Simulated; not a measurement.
# Run report: MoSi15O32 (charge +1), single-point calculation (part 3 of 3)

MoSi15O32 (defect cell, 48 atoms in the cell, total charge +1); DFT PBE, scalar-relativistic, plane waves, PAW, spin-polarised; cutoff 420 eV, 2×2×2 k-mesh, Gaussian smearing of 0.05 eV, collinear spins. The structure derives from an entry of the Crystallography Open Database.

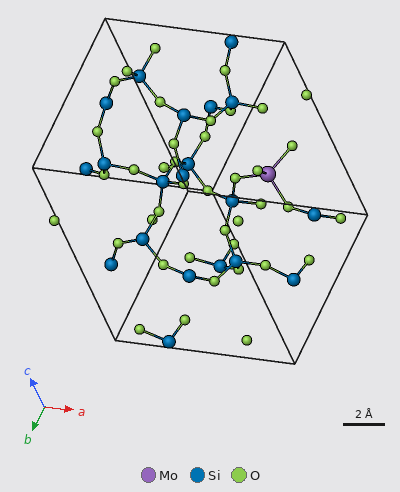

Fig. 1: The input geometry (ball-and-stick view of the cell of the calculation, seen at an oblique angle). An atom can appear more than once, as a periodic image.

Notes

The cell is charged and computed with a neutralising background, so its energy and pressure depend on the cell and aren't those of a real crystal.

The run behind this (48 atoms in its input) took 2.1 min of wall time on 4 threads of AMD EPYC 9R45 (Zen 5), with a peak memory of 3.3 GiB. The host was shared, and the program was a development build.
